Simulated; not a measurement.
**What a change does: single-point calculation on AlN**

System: AlN (4 atoms in the cell).
Method of run A: Kohn-Sham DFT of a periodic cell, RPBE with D3(BJ), built-in PAW, no spin polarisation.

The structure derives from an entry of the Crystallography Open Database. Text and figures count atoms from 1; the logs count them from 0 in places.

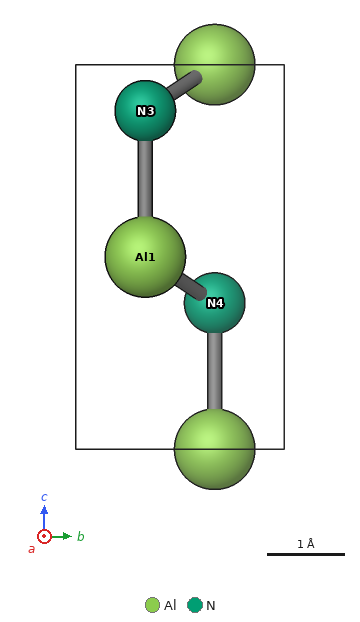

**Figure 1.** The input geometry (ball-and-stick view of the cell of the calculation, along the a axis; atoms are numbered from 1 in the order of the input). Near neighbours in the crystal (not all of them lie inside the picture): Al has 4 N at 1.91 Å; N has 4 Al at 1.91 Å.

## The input, run A
```yaml
crystal:
  lattice:
    - [3.1336164949, 0.0, 0.0]
    - [-1.5668082474, 2.7137914903, 0.0]
    - [0.0, 0.0, 5.0139877163]
  atoms:
    - { symbol: Al, position: [0.6666666667, 0.3333333333, 0.5] }
    - { symbol: Al, position: [0.3333333333, 0.6666666667, 0.0] }
    - { symbol: "N", position: [0.6666666667, 0.3333333333, 0.88] }
    - { symbol: "N", position: [0.3333333333, 0.6666666667, 0.38] }
hamiltonian:
  xc: rpbe
  pseudopotentials: { kind: paw }
  dispersion: d3bj
kpoints:
  mp_grid: { grid: [10, 10, 6] }
scf:
  occupations: { method: fermi_dirac, width: 0.05 }
output:
  forces: true
  stress: true
  eigenvalues: true
  write_density: true
  write_potential: true
  elf: true
  volumetric_format: npy
```

Command:
```bash
dft run input.yaml --threads 2 --pin off --max-ram 5120MiB --backend cpu --events-out ev --progress --plain --runs-dir out
```

Hardware: 2 threads of Intel Xeon (Granite Rapids), 96 GiB of memory available, shared host.

## Output, shortened to warnings, some set-up lines, iterations and results (run A)
```
Basis set: ecut = 420 eV, 833 PW (Γ), exchange–correlation on 48×48×72 points (8 copies of the dense FFT grid, shifted against one another)
Symmetry: 12 space group operations
k-points: 56 of 600 (time reversal used)
Initial density: superposition of atomic densities (neutral atoms: chi_scale 0, normalization atom), corrected by the library's trained network
[...]
SCF iter   1: F=—  HF=-1861.644401 eV  |F-HF|=—  |Δ(HF+E_count)|=         —  Δρ=2.57e-3  dr2=1.98e-3  ethr=1.77e-3  ⟨swp⟩=5.5  Hψ=4360  notcnv=0
SCF iter   2: F=—  HF=-1861.644175 eV  |F-HF|=—  |Δ(HF+E_count)|=   2.26e-4  Δρ=1.29e-3  dr2=3.29e-4  ethr=1.24e-5  ⟨swp⟩=2.1  Hψ=1431  notcnv=0
SCF iter   3: F=—  HF=-1861.644168 eV  |F-HF|=—  |Δ(HF+E_count)|=   6.84e-6  Δρ=1.48e-4  dr2=9.35e-6  ethr=2.05e-6  ⟨swp⟩=2.0  Hψ=1053  notcnv=0
SCF iter   4: F=—  HF=-1861.643846 eV  |F-HF|=—  |Δ(HF+E_count)|=   3.22e-4  Δρ=1.90e-5  dr2=8.75e-8  ethr=6.25e-10  ⟨swp⟩=6.6  Hψ=4642  notcnv=0
SCF iter   5: F=-1861.643846 eV  HF=-1861.643846 eV  |F-HF|=5.31e-9  |Δ(HF+E_count)|=   2.15e-7  Δρ=3.93e-6  dr2=4.15e-9  ethr=5.47e-10  ⟨swp⟩=2.0  Hψ=1093  notcnv=0
SCF iter   6: F=-1861.643846 eV  HF=-1861.643846 eV  |F-HF|=9.64e-11  |Δ(HF+E_count)|=   6.53e-9  Δρ=4.11e-7  dr2=3.69e-11  ethr=2.59e-11  ⟨swp⟩=4.3  Hψ=3264  notcnv=0
SCF 1 converged in 6 iterations: F = -1861.643846 eV  dr2 = 3.69e-11
SCF converged after 6 iterations
Free energy (F): -1861.643846 eV
Harris-Foulkes:  -1861.643846 eV  (|F-HF|=9.64e-11)
Internal energy: -1861.643846 eV  (E = F + TS)
E sigma→0 (E₀):  -1861.643846 eV
Fermi energy:    9.105183 eV
--- Per-component energies (eV) ---
  E_band       = 29.497470
  E_kinetic    = 317.675857
  E_local      = -450.649463  (includes V_loc(G=0)·N_el)
  E_nonlocal   = 108.364260
  E_hartree    = 157.180764
  E_xc         = -203.982797
  E_vxc        = -215.514840  (∫ρ·V_xc dr)
  E_paw        = -1197.995859  (= ΣΔE_a)
  E_vpaw       = -44.740087  (= ΣTr[D̂ρ^β])
  E_aug_tail   = 0.000199  (compensation charges beyond the density's cutoff)
  E_ewald      = -587.770636
  E_disp       = -4.395068  (pairwise vdW)
  E_core_change = -0.071104  (= ΣΔE_core)
  E_smearing   = -0.000000  (= −TS)
  E_closure    = 0.000000  (closes the sum)
  Σ components = -1861.643846   (vs F -1861.643846, Δ=0.00e0)
--- Forces (eV/Å), atoms counted from 1 ---
  atom   1  Al    -0.00000000    -0.00000000    -0.13774974
  atom   2  Al     0.00000000     0.00000000    -0.13774974
  atom   3  N      0.00000000     0.00000000     0.13773170
  atom   4  N     -0.00000000    -0.00000000     0.13773170
  max |Σ_I F_I| component: 3.61e-5 eV/Å
--- Stress (GPa, compression-positive) ---
      -17.387699      -0.000000      -0.000000
        0.000000     -17.387699      -0.000000
       -0.000000      -0.000000     -16.139812
  P = ⅓ Tr σ = -16.9717 GPa (-169.717 kbar)
```

For run B the input was changed thus:
```diff
-  xc: rpbe
+  xc: { exchange: pbe, correlation: none }
-  dispersion: d3bj
```

How does run B compare with run A?

The total energies belong to different models, so their difference says nothing on which is more stable or more accurate. The gap on the mesh goes from 4.08 to 4.37 eV. The pressure goes from −16.97 to 13.40 GPa. The largest force goes from 0.138 to 0.108 eV/Å. The functional changes from RPBE to one typed by its parts (see the changed lines). The number of SCF iterations is the same.

## Output, shortened to warnings, some set-up lines, iterations and results (run B)
```
Basis set: ecut = 420 eV, 833 PW (Γ), exchange–correlation on 48×48×72 points (8 copies of the dense FFT grid, shifted against one another)
Symmetry: 12 space group operations
k-points: 56 of 600 (time reversal used)
Initial density: superposition of atomic densities (neutral atoms: chi_scale 0, normalization atom), corrected by the library's trained network
[...]
SCF iter   1: F=—  HF=-1807.845142 eV  |F-HF|=—  |Δ(HF+E_count)|=         —  Δρ=1.33e-2  dr2=7.68e-2  ethr=1.77e-3  ⟨swp⟩=5.5  Hψ=4352  notcnv=0
SCF iter   2: F=—  HF=-1807.823813 eV  |F-HF|=—  |Δ(HF+E_count)|=   2.13e-2  Δρ=1.58e-3  dr2=1.30e-3  ethr=4.80e-4  ⟨swp⟩=2.9  Hψ=1749  notcnv=0
SCF iter   3: F=—  HF=-1807.823984 eV  |F-HF|=—  |Δ(HF+E_count)|=   1.71e-4  Δρ=6.47e-4  dr2=1.50e-4  ethr=8.16e-6  ⟨swp⟩=2.1  Hψ=1096  notcnv=0
SCF iter   4: F=—  HF=-1807.824109 eV  |F-HF|=—  |Δ(HF+E_count)|=   1.25e-4  Δρ=4.93e-5  dr2=5.25e-7  ethr=9.39e-7  ⟨swp⟩=2.3  Hψ=1092  notcnv=0
SCF iter   5: F=—  HF=-1807.824190 eV  |F-HF|=—  |Δ(HF+E_count)|=   8.13e-5  Δρ=9.81e-6  dr2=2.36e-8  ethr=3.28e-9  ⟨swp⟩=2.0  Hψ=1118  notcnv=0
SCF iter   6: F=-1807.824190 eV  HF=-1807.824190 eV  |F-HF|=2.96e-10  |Δ(HF+E_count)|=   2.79e-9  Δρ=1.10e-6  dr2=2.69e-10  ethr=1.48e-10  ⟨swp⟩=5.1  Hψ=3676  notcnv=0
SCF 1 converged in 6 iterations: F = -1807.824190 eV  dr2 = 2.69e-10
SCF converged after 6 iterations
Free energy (F): -1807.824190 eV
Harris-Foulkes:  -1807.824190 eV  (|F-HF|=2.96e-10)
Internal energy: -1807.824190 eV  (E = F + TS)
E sigma→0 (E₀):  -1807.824190 eV
Fermi energy:    10.654084 eV
--- Per-component energies (eV) ---
  E_band       = 53.017114
  E_kinetic    = 318.937618
  E_local      = -456.181102  (includes V_loc(G=0)·N_el)
  E_nonlocal   = 111.057357
  E_hartree    = 159.523207
  E_xc         = -184.468681
  E_vxc        = -194.866307  (∫ρ·V_xc dr)
  E_paw        = -1168.980577  (= ΣΔE_a)
  E_vpaw       = -44.976915  (= ΣTr[D̂ρ^β])
  E_aug_tail   = 0.000198  (compensation charges beyond the density's cutoff)
  E_ewald      = -587.770636
  E_core_change = 0.058426  (= ΣΔE_core)
  E_smearing   = -0.000000  (= −TS)
  E_closure    = -0.000000  (closes the sum)
  Σ components = -1807.824190   (vs F -1807.824190, Δ=0.00e0)
--- Forces (eV/Å), atoms counted from 1 ---
  atom   1  Al    -0.00000000    -0.00000000    -0.10834720
  atom   2  Al     0.00000000     0.00000000    -0.10834720
  atom   3  N      0.00000000     0.00000000     0.10835158
  atom   4  N     -0.00000000    -0.00000000     0.10835158
  max |Σ_I F_I| component: 8.76e-6 eV/Å
--- Stress (GPa, compression-positive) ---
       12.638863       0.000000       0.000000
        0.000000      12.638863      -0.000000
        0.000000      -0.000000      14.911426
  P = ⅓ Tr σ = 13.3964 GPa (133.964 kbar)
```

## The two runs side by side

| quantity | run A | run B |
| --- | --- | --- |
| outcome | converged | converged |
| free energy per atom (eV) | −465.4110 | −451.9560 |
| gap on the mesh (eV) | 4.08 | 4.37 |
| pressure (GPa) | −16.97 | 13.40 |
| largest force (eV/Å) | 0.138 | 0.108 |
| SCF iterations | 6 | 6 |
| irreducible k-points | 56 | 56 |
| plane waves at Γ | 833 | 833 |
| wall time (shared host) | 1.1 s | 0.89 s |

For both runs: Points of doubt noted for this run: forces on files of another functional. For run A: The cell is under a tension of 17.0 GPa at this level, so it is not at its volume of zero pressure. For run B: The cell is under a pressure of 13.4 GPa at this level, so it is not at its volume of zero pressure.
